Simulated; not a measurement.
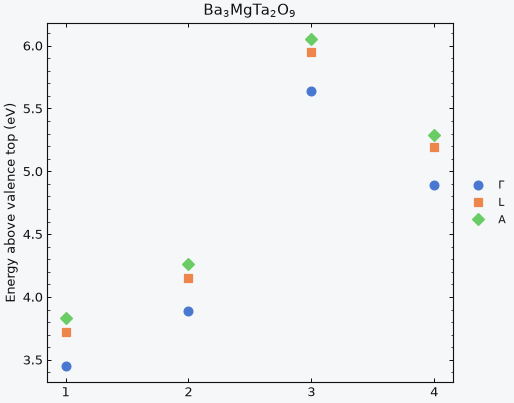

Lowest conduction level at each named k point, counted from the valence-band top at A, by several methods on one cell of Ba₃MgTa₂O₉, space group P-3m1, 15 atoms in the cell, relaxed with r2SCAN; a = 5.781 Å, c = 7.103 Å (hexagonal axes). All runs are without spin-orbit coupling and carry no moments. The cell is at 4 GPa in PBE.

> Which column is which method? They are PBE, HSE06, r2SCAN and PBE0.

1 is PBE; 2 is r2SCAN; 3 is PBE0; 4 is HSE06.

```
method  program  Γ (eV)  L (eV)  A (eV)
   PBE  unnamed    3.45    3.72    3.83
r2SCAN  unnamed    3.89    4.15    4.26
 HSE06  unnamed    4.89    5.19    5.29
  PBE0  unnamed    5.64    5.95    6.05
```

> Does HSE06 shift these levels rigidly from PBE?

The shifts are +1.44 eV at Γ, +1.47 eV at L and +1.46 eV at A, and at points that aren't plotted +1.47 eV (M), +1.54 eV (K) and +1.51 eV (H): over the named points that both runs hold, a spread of 0.10 eV on a mean of 1.48 eV, so one shift describes them well.

Settings. PBE: built-in PAW set, 6×6×4 k mesh, 420 eV cutoff, Fermi-Dirac smearing of 0.02 eV. r2SCAN: built-in PAW set, 6×6×4 k mesh, 500 eV cutoff, fixed occupations. HSE06: built-in PAW set, 6×6×2 k mesh, 420 eV cutoff, fixed occupations. PBE0: built-in PAW set, 6×6×2 k mesh, 420 eV cutoff, fixed occupations.

Spin-orbit coupling is left out, which matters for Ta. The cell comes from a database of computed structures, and whether it is the stable form of this composition wasn't checked. r2SCAN, HSE06 and PBE0: the PAW data sets were made with another functional. LDA, GGA and most meta-GGA functionals understate gaps. HSE06 and PBE0: the k mesh is coarse, so the values aren't converged, least of all with exact exchange.

Wall times with 15 atoms in the input: r2SCAN single point, 50 s; PBE band structure, 89 s; PBE0 single point, 5.3 min; HSE06 single point, 5.9 min. They ran on one NVIDIA H100 GPU, with 2 threads of AMD EPYC 7R13 (Zen 3). Each time covers all that its run computed. The hosts were shared, and the program was a development build.
